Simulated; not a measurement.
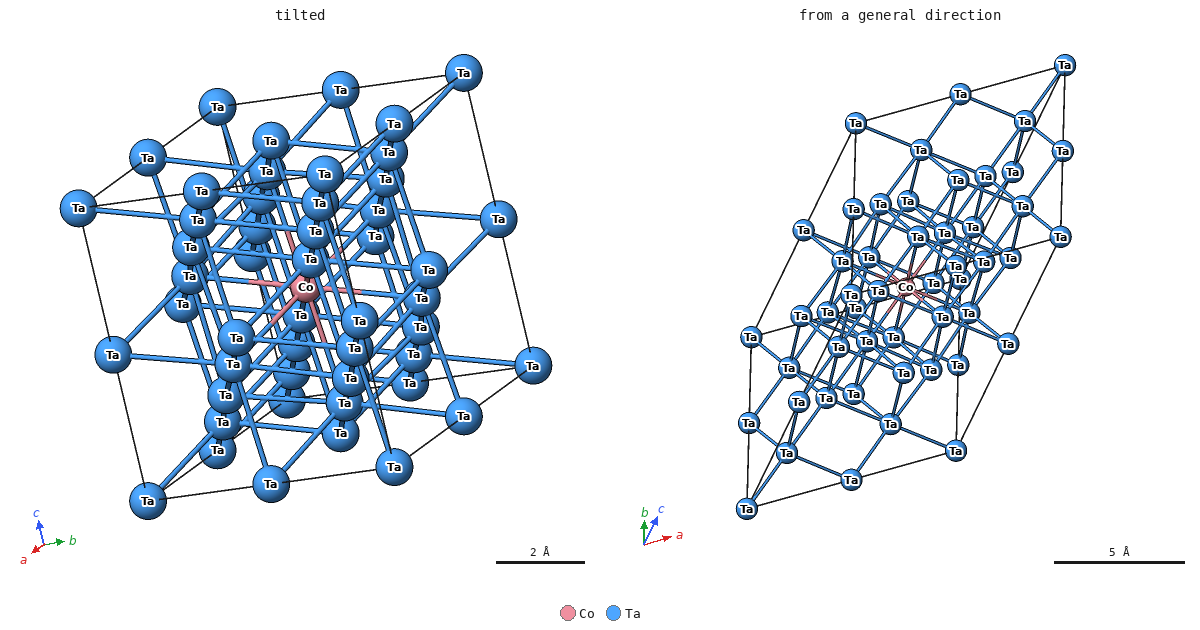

Shown here is a ball-and-stick view of the crystal, taken slightly off an axis and from a general direction. The parallelepiped is the supercell. The host is Ta, in a cell of 32 sites, and the cell is neutral.

Question: Describe the defect.

Answer: Cobalt on a tantalum site (a substitutional impurity). It is bonded to eight Ta in a cubic arrangement at about 2.8 Å. Some metal-metal contacts may not be counted.

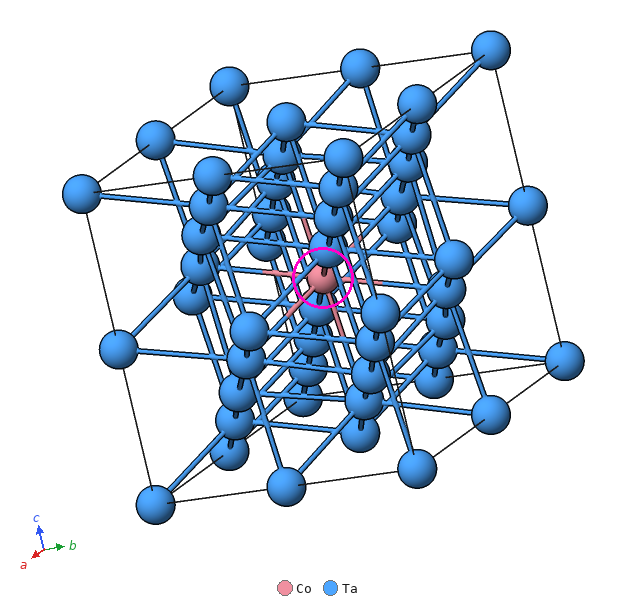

The same cell with a ring at the defect's site.

The atoms were relaxed in the host's cell with DFT PBE, scalar-relativistic, plane waves, PAW.

The PBE relaxation behind this took 11 min of wall time on 4 threads of Intel Xeon Platinum 8259CL (Skylake/Cascade Lake). Shared machine; development build.
